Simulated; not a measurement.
Single-point calculation, with input and output: SiO2

SiO2 (9 atoms in the cell), computed with DFT r2SCAN, scalar-relativistic, plane waves, PAW, no spin polarisation.

The structure derives from a Materials Project entry. It belongs to a series of runs on one base structure; here: strain +0.030 along x and y, +0.015 along z, atoms carried along. Figures and captions count atoms from 1; the log counts them from 0 in places.

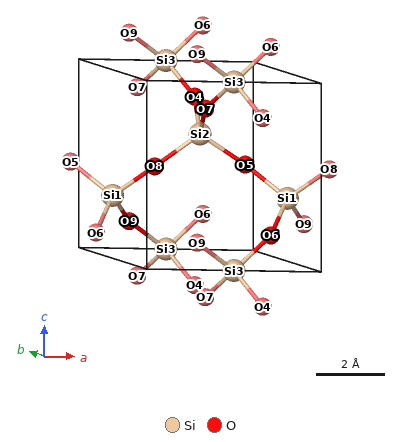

*The structure (ball-and-stick view of the cell of the calculation, seen at an oblique angle; neighbours outside the cell are drawn fainter; atoms are numbered from 1 in the order of the input).*

Near neighbours in the crystal (not all of them lie inside the picture): Si has 4 O at 1.65 Å; O has 2 Si at 1.65 Å.

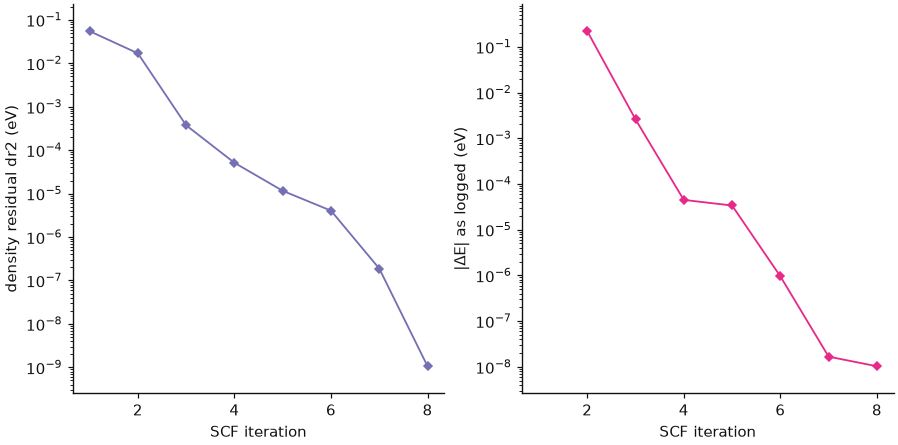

*Convergence of the self-consistent field: density residual dr2 and size of the energy change against the SCF iteration.*

The residual falls at every step.

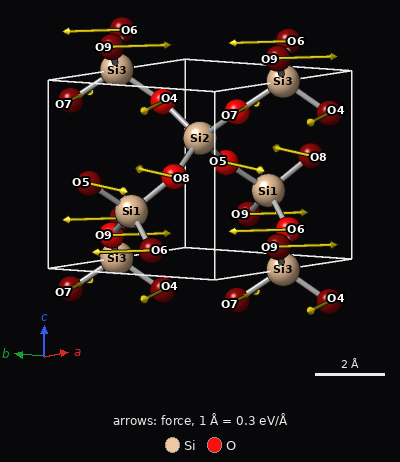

*Forces on the atoms as yellow arrows (ball-and-stick view of the cell of the calculation, seen at an oblique angle; neighbours outside the cell are drawn fainter; atoms are numbered from 1 in the order of the input).*

The largest act on all 6 O atoms (0.55 eV/Å). The geometry is not a stationary point of this energy.

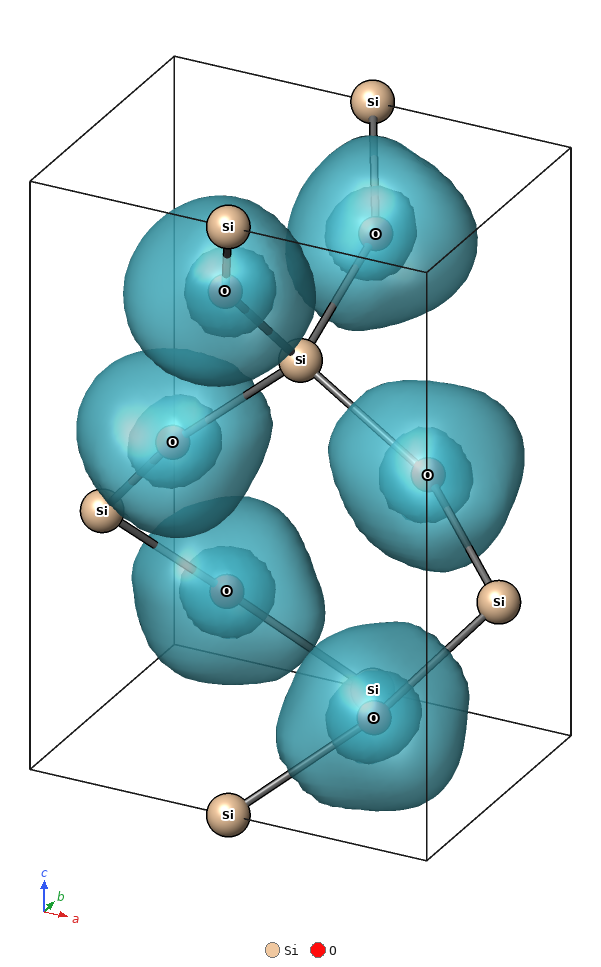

*Isosurface of the ELF at 0.75 (cyan), seen slightly off an axis. Only the valence region is drawn (cores and ρ < 0.01 e/Å³ removed). Sticks mark near contacts. The outline is the cell set on symmetry axes.*

Profiles from the grid: Si–O (1.65 Å): the ELF peaks at about 0.85 between the atoms, which marks a shared but strongly polarised pair. Core electrons are frozen (PAW), so the fields are smoothed inside the atomic spheres.

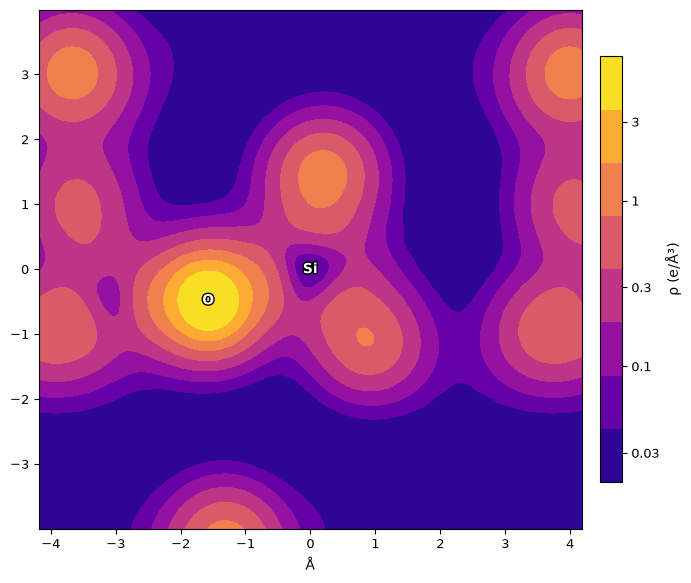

*Valence electron density on the (111) plane of the conventional cell.*

The section cuts through Si and O sites. Si–O (1.65 Å): ρ at the midpoint is about 1.2 e/Å³. Away from the nuclei the density in this plane falls to 0.007 e/Å³ at its lowest.

These pictures come from the run below.

**Input**
```yaml
crystal:
  lattice:
    - [5.2114681495, 0.0, 0.0]
    - [-2.6057340747, 4.5132638085, 0.0]
    - [0.0, 0.0, 5.624201866]
  atoms:
    - { symbol: Si, position: [0.0, 0.5, 0.3333333333] }
    - { symbol: Si, position: [0.5, 0.5, 0.6666666667] }
    - { symbol: Si, position: [0.5, 0.0, 0.0] }
    - { symbol: O, position: [0.5834989535, 0.7917494768, 0.8333333333] }
    - { symbol: O, position: [0.7917494768, 0.5834989535, 0.5] }
    - { symbol: O, position: [0.7917494768, 0.2082505232, 0.1666666667] }
    - { symbol: O, position: [0.4165010465, 0.2082505232, 0.8333333333] }
    - { symbol: O, position: [0.2082505232, 0.4165010465, 0.5] }
    - { symbol: O, position: [0.2082505232, 0.7917494768, 0.1666666667] }
basis:
  ecutwfc: 500
kpoints:
  mp_grid: { grid: [6, 6, 4] }
hamiltonian:
  xc: r2scan
scf:
  occupations: { method: gaussian, width: 0.05 }
output:
  forces: true
  stress: true
  eigenvalues: true
  write_density: true
  write_potential: true
  elf: true
  volumetric_format: npy
```

Run as:
```bash
dft run input.yaml --threads 2 --pin off --max-ram 5120MiB --backend cpu --events-out ev --progress --plain --runs-dir out
```

**The program's output**
```
Engine: dft, x86_64-unknown-linux-gnu
Pseudopotentials: kind: paw
Pseudopotential: Si, paw, valence charge 4, recommended cutoff 500 eV (meta_gga), Si.paw
Pseudopotential: O, paw, valence charge 6, recommended cutoff 500 eV (meta_gga), O.paw
Functional definition: r2SCAN
  parameter k0 = 0.174
  parameter k1 = 0.065
  parameter a1 = 4.9479
  exchange = r2scan_x(k0 = k0, k1 = k1, a1 = a1)
  correlation = r2scan_c
Crystal: 9 atoms, lattice volume = 132.285 Å³
Basis set: ecut = 500 eV, 3381 PW (Γ), exchange–correlation on 160×160×180 points (64 copies of the dense FFT grid, shifted against one another)
Bands: 33, of which v1, the nominal top of the filled ones, is band 24 counted from 1 (23 counted from 0)
Symmetry: 12 space group operations
Space group: P6422 (ITA 181), of the structure as read, at distance tolerance 5.1e-5 Å
k-points: 21 of 144 (time reversal used)
Non-local potential: Si, projectors of the file, l = 0: 2, l = 1: 2, l = 2: 2
Non-local potential: O, projectors of the file, l = 0: 2, l = 1: 2, l = 2: 1
PAW form: soft (Blöchl's): semilocal exchange-correlation on the pseudo side does not see the compensation charge
PAW frozen core: Si, regenerated for the run's functional (the file was generated under x = pbe(κ = 0.804, μ = 0.2195149727645171), c = pbe(β = 0.06672455060314922))
PAW frozen core: O, regenerated for the run's functional (the file was generated under x = pbe(κ = 0.804, μ = 0.2195149727645171), c = pbe(β = 0.06672455060314922))
PAW one-centre angular grid: Si, 302 points (default); XC on 160 Gauss nodes
PAW one-centre angular grid: O, 302 points (default); XC on 160 Gauss nodes
Initial density: superposition of atomic densities (neutral atoms: chi_scale 0, normalization atom), corrected by the library's trained network
Initial wavefunctions: pseudopotential atomic-orbital guess
Functional: x = r2scan, c = r2scan; τ floored in thin density (d = 2e-4 eV/Å³)
SCF iter   1: F=—  HF=-5339.593815 eV  |F-HF|=—  |Δ(HF+E_count)|=         —  Δρ=6.39e-3  dr2=5.50e-2  dr2_τ=6.54e-1  ethr=1.77e-3  ⟨swp⟩=6.5  Hψ=3784  notcnv=0  defer=17
preconditioner: auto → Resta (q_TF=auto, 2.304 Å⁻¹)  ε∞=2.7  [insulator: Δε(μ)=5.883 eV  Ē_g=17.307 eV  σ=0.050 eV  W_gap=1.00  n_scr=22 (ndim 8)  ℏωp=22.4 eV  f_vac=0.209  D(μ)=0.00/eV (n_scr^D=0)  ε∞_Penn≈2.7]
SCF iter   2: F=—  HF=-5339.813657 eV  |F-HF|=—  |Δ(HF+E_count)|=   2.20e-1  Δρ=4.30e-3  dr2=1.70e-2  dr2_τ=1.19e-3  ethr=1.15e-4  ⟨swp⟩=3.0  Hψ=1641  notcnv=0  defer=40
SCF iter   3: F=—  HF=-5339.811069 eV  |F-HF|=—  |Δ(HF+E_count)|=   2.59e-3  Δρ=6.25e-4  dr2=3.74e-4  dr2_τ=1.84e-4  ethr=3.54e-5  ⟨swp⟩=2.0  Hψ=1177  notcnv=0  defer=40
SCF iter   4: F=—  HF=-5339.811114 eV  |F-HF|=—  |Δ(HF+E_count)|=   4.48e-5  Δρ=2.46e-4  dr2=5.13e-5  dr2_τ=3.44e-6  ethr=7.79e-7  ⟨swp⟩=2.0  Hψ=1151  notcnv=0  defer=40
SCF iter   5: F=—  HF=-5339.811148 eV  |F-HF|=—  |Δ(HF+E_count)|=   3.38e-5  Δρ=9.48e-5  dr2=1.16e-5  dr2_τ=6.44e-7  ethr=1.07e-7  ⟨swp⟩=2.0  Hψ=1127  notcnv=0  defer=40
SCF iter   6: F=—  HF=-5339.811148 eV  |F-HF|=—  |Δ(HF+E_count)|=   9.55e-7  Δρ=5.47e-5  dr2=4.05e-6  dr2_τ=5.51e-8  ethr=2.42e-8  ⟨swp⟩=1.2  Hψ=714  notcnv=0  defer=40
SCF iter   7: F=—  HF=-5339.811148 eV  |F-HF|=—  |Δ(HF+E_count)|=   1.67e-8  Δρ=1.22e-5  dr2=1.88e-7  dr2_τ=4.08e-9  ethr=8.43e-9  ⟨swp⟩=3.0  Hψ=1238  notcnv=0  defer=40
SCF iter   8: F=-5339.811148 eV  HF=-5339.811148 eV  |F-HF|=2.61e-10  |Δ(HF+E_count)|=   1.03e-8  Δρ=9.41e-7  dr2=1.06e-9  dr2_τ=3.28e-11  ethr=2.08e-10  ⟨swp⟩=16.4  Hψ=5016  notcnv=0
SCF 1 converged in 8 iterations: F = -5339.811148 eV  dr2 = 1.06e-9
  greatest PAW one-centre occupation: 0.864 electrons in one spin orbital (limit 2), on the O atom at site 8 (counted from 0), in its partial waves of l = 0
SCF converged after 8 iterations
Free energy (F): -5339.811148 eV
Harris-Foulkes:  -5339.811148 eV  (|F-HF|=2.61e-10)
Internal energy: -5339.811148 eV  (E = F + TS)
E sigma→0 (E₀):  -5339.811148 eV
Fermi energy:    3.720885 eV
--- Per-component energies (eV) ---
  E_band       = -298.887118
  E_kinetic    = 1201.317123
  E_local      = -3232.063410  (includes V_loc(G=0)·N_el)
  E_nonlocal   = 349.502406
  E_hartree    = 1178.629500
  E_xc         = -595.740794
  E_vxc        = -788.918160  (∫ρ·V_xc dr)
  E_paw        = -2523.490404  (= ΣΔE_a)
  E_vpaw       = -236.147180  (= ΣTr[D̂ρ^β])
  E_aug_tail   = 0.006404  (compensation charges beyond the density's cutoff)
  E_vtau       = 50.157553  (kinetic-family band-sum trace: ∫τ·v_τ [+ j·A + Jᵃ·Aᵃ] dr)
  E_ewald      = -1717.551030
  E_core_change = -0.420944  (= ΣΔE_core)
  E_smearing   = -0.000000  (= −TS)
  E_closure    = -0.000000  (closes the sum)
  Σ components = -5339.811148   (vs F -5339.811148, Δ=0.00e0)
--- Forces (eV/Å), atoms counted from 1 ---
  atom   1  Si     0.00000000    -0.00000000    -0.00000000
  atom   2  Si    -0.00000000     0.00000000     0.00000000
  atom   3  Si     0.00000000    -0.00000000    -0.00000000
  atom   4  O     -0.47236479    -0.27271994    -0.00000000
  atom   5  O     -0.00000000    -0.54543987    -0.00000000
  atom   6  O     -0.47236479     0.27271994     0.00000000
  atom   7  O      0.47236479     0.27271994    -0.00000000
  atom   8  O      0.00000000     0.54543987    -0.00000000
  atom   9  O      0.47236479    -0.27271994     0.00000000
  max |Σ_I F_I| component: 1.11e-16 eV/Å
--- Stress (GPa, compression-positive) ---
      -12.544858       0.000000       0.000000
        0.000000     -12.544858      -0.000000
       -0.000000       0.000000     -11.380260
  P = ⅓ Tr σ = -12.1567 GPa (-121.567 kbar)
--- Band table (eV; the first three rows and the last of 21) ---
  k-point 0: bands = ["-19.2050", "-17.8751", "-17.8751", "-17.3793", "-17.3465", "-17.3465", "-7.6436", "-7.6436", "-4.8254", "-4.4871", "-4.4341", "-4.4341", "-1.9361", "-1.8276", "-1.8276", "-1.6154", "-0.8124", "-0.8124", "-0.8108", "-0.1112", "-0.1112", "0.3919", "0.3919", "0.5939", "6.6448", "10.1597", "10.1597", "10.4551", "10.4551", "10.8888", "12.2169", "13.6441", "13.8772"]
  k-point 1: bands = ["-19.1011", "-18.3666", "-17.4676", "-17.3740", "-17.3512", "-17.3463", "-8.4653", "-6.5502", "-4.8784", "-4.7814", "-4.7434", "-4.0041", "-1.9201", "-1.8381", "-1.6052", "-1.4647", "-1.0416", "-0.9271", "-0.8109", "-0.6985", "-0.0748", "0.3550", "0.6598", "0.7408", "7.2044", "9.7470", "9.9873", "10.4368", "11.0979", "11.2713", "12.0225", "13.1980", "13.2784"]
  k-point 2: bands = ["-18.8052", "-18.8052", "-17.3620", "-17.3620", "-17.3469", "-17.3049", "-8.7738", "-5.4846", "-5.4846", "-4.9186", "-4.9186", "-3.7870", "-1.7923", "-1.7923", "-1.4874", "-1.1658", "-1.1658", "-1.1624", "-1.1624", "-0.8541", "-0.2805", "0.5314", "0.7817", "0.7817", "8.5057", "8.5057", "9.8482", "11.1394", "11.1394", "11.7834", "12.2102", "12.2102", "13.1463"]
  k-point 20: bands = ["-18.7621", "-18.1641", "-18.1641", "-17.3768", "-17.3495", "-17.3495", "-7.0952", "-7.0952", "-5.9822", "-4.3735", "-4.3735", "-4.1739", "-2.2754", "-1.9199", "-1.9199", "-1.2058", "-1.0318", "-1.0318", "-0.1234", "-0.1234", "-0.0270", "-0.0076", "0.1784", "0.1784", "9.2503", "10.5959", "10.5959", "10.8265", "11.1301", "11.1301", "11.7351", "11.7351", "12.7269"]
```

**Summary**

```tsv
quantity	value
outcome	converged
space group (tolerance 0.01 Å)	P6₄22 (181)
electrons treated	48
free energy	−5339.8111 eV
Fermi energy	3.721 eV
gap on the k-point mesh	5.85 eV
pressure	−12.16 GPa
largest force (length of the vector)	0.545 eV/Å
hardware	2 threads of Intel Xeon (Granite Rapids), 32 GiB of memory available, shared host
wall time	6.4 s (CPU time 12 s)
peak memory	0.68 GiB
```

**Remarks**

The cell is under a tension of 12.2 GPa at this level, so it is not at its equilibrium volume.
